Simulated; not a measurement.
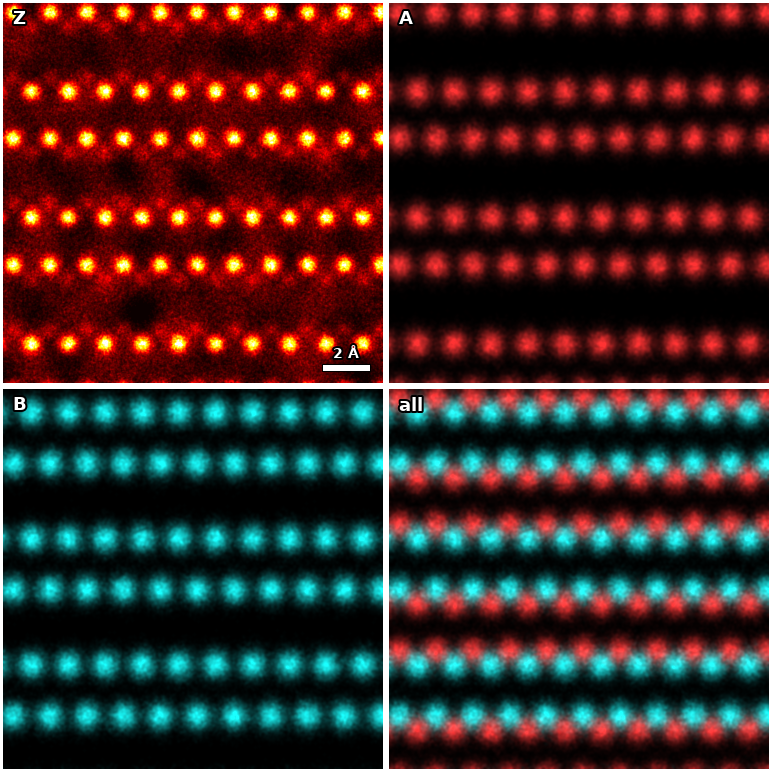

ZrS (P4/nmm, No. 129) along [210]. Panel Z: Simulation: incoherent imaging, intensity Z^1.8 per atom, probe width 0.58 Å, thin sample. The probe carries 15 % of its weight in a tail 2.5 times as wide. Shot noise and the speckle of an amorphous layer were added. The other panels are simulated element maps (the number of atoms of one element along the beam, blurred by 0.9 Å, with counting noise; each on its own scale, no channelling); the last overlays them. Structure: a calculation's input that goes back to an entry of the Crystallography Open Database (an earlier step may have relaxed or displaced it).

```cif
data_structure
_symmetry_space_group_name_H-M 'P 1'
_symmetry_Int_Tables_number 1
_cell_length_a 3.6067
_cell_length_b 3.6067
_cell_length_c 5.5305
_cell_angle_alpha 90.000
_cell_angle_beta 90.000
_cell_angle_gamma 90.000
_cell_volume 71.94
loop_
_atom_site_label
_atom_site_type_symbol
_atom_site_fract_x
_atom_site_fract_y
_atom_site_fract_z
_atom_site_occupancy
Zr1 Zr 0.00000 0.50000 0.18774 1
Zr2 Zr 0.50000 0.00000 0.81226 1
S1 S 0.00000 0.50000 0.70323 1
S2 S 0.50000 0.00000 0.29677 1
```

**Which element does each lettered map show?**

A: Zr, B: S. The projected cell (1.61 × 5.53 Å, 90°) holds 4 columns: 2 of Zr and 2 of S. No column is shared by two of the mapped elements.

Timing: the PBE single point behind this (4 atoms in its input) took 52 s of wall time on one thread (processor not recorded). The program was a development build.
